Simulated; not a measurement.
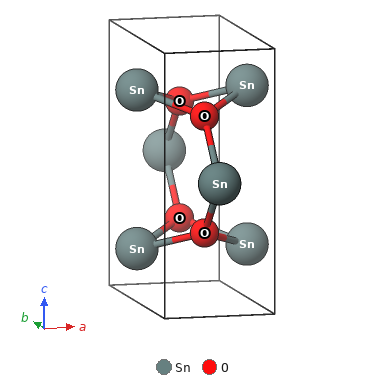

System: Sn₃O₄, space group Pmmm (No. 47). The picture shows the conventional cell.

The given structure:
```xyz
14
Lattice="7.1965 0.0000 0.0066 0.0000 5.8454 0.0000 -0.0069 0.0000 6.0986" Properties=species:S:1:pos:R:3 pbc="T T T"
Sn    5.7480    2.9227    1.5301
Sn    1.4450    2.9227    1.5259
Sn    1.4415    2.9227    4.5752
Sn    5.7446    2.9227    4.5794
Sn    3.5982    0.0000    0.0033
Sn    3.5948    0.0000    3.0526
O     5.1748    1.6014    6.1034
O     2.0113    1.6014    3.0512
O     2.0148    4.2439    0.0018
O     5.1783    4.2439    3.0541
O     2.0130    1.6003    0.0018
O     5.1801    1.6003    3.0541
O     5.1766    4.2451    6.1034
O     2.0095    4.2451    3.0512
```

How it was computed, with an electronic-structure code: third-order Birch-Murnaghan fit to density functional energies at scaled volumes of the given relaxed cell, shape and atoms relaxed at each volume (as far as symmetry leaves them free); energies count from the fitted minimum; plane waves with PAW datasets, Γ-centred k mesh. Level: PBE, no spin polarisation.

| setting | value |
| --- | --- |
| wave cutoff | 420 eV |
| k mesh | 6×6×6 |
| occupations | Gaussian |
| smearing width | 0.1 eV |

What does the calculation give for the energy above the minimum and pressure against volume? The volume takes the values 16.126, 16.676, 17.225, 17.775, 18.325, 18.874, 19.424, 20.157 Å³/atom.

A third-order Birch–Murnaghan fit gives V0 = 18.33 Å³/atom, B0 = 79.1 GPa and B′ = 5.2. The energy above the minimum is 84.8 meV/atom at volume 16.126 Å³/atom and 37.1 meV/atom at 20.157 Å³/atom; the lowest computed point is at volume 18.325 Å³/atom (−0.1 meV/atom). The pressure falls from 14.00 GPa at volume 16.126 Å³/atom to −5.79 GPa at 20.157 Å³/atom, and changes sign near 18.32 Å³/atom. The solid is metallic at every point.

```tsv
volume (Å³/atom)	energy above the minimum (meV/atom)	pressure (GPa)
16.126	84.8	14.00
16.676	44.7	9.54
17.225	18.6	5.78
17.775	4.3	2.63
18.325	-0.1	-0.01
18.874	3.8	-2.20
19.424	14.5	-3.96
20.157	37.1	-5.79
```

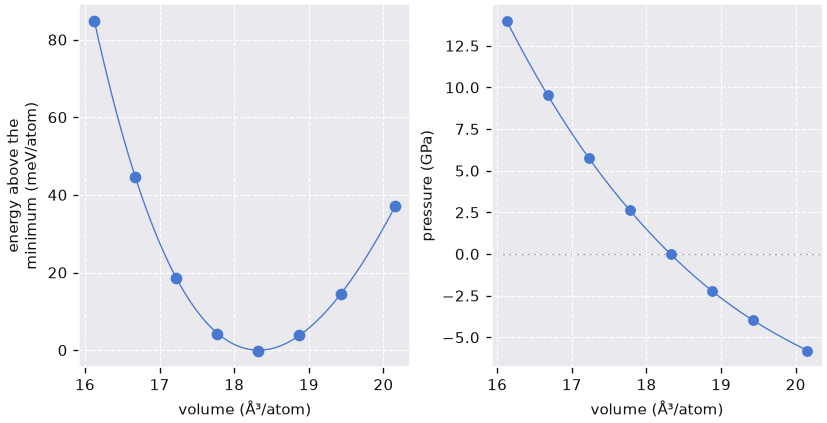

Keep in mind: the gap is small or closes, and spin-orbit coupling could change it; structure snapped to symmetry.

Wall time of the runs with 14 atoms in the input, where recorded: PBE cell relaxation, 4.4 min on 4 threads of Arm Neoverse V1; PBE fixed-volume relaxation (7 runs), 3.4 to 6.3 min each on 4 threads of Intel Xeon at 2.5 GHz (Skylake/Cascade Lake). Launch command: `dft run input.yaml --threads 4 --pin off --max-ram 10240MiB --backend cpu --events-out ev --progress --plain --runs-dir out`. Each time covers all that its run computed. The hosts were shared with other jobs. The program was a development build.
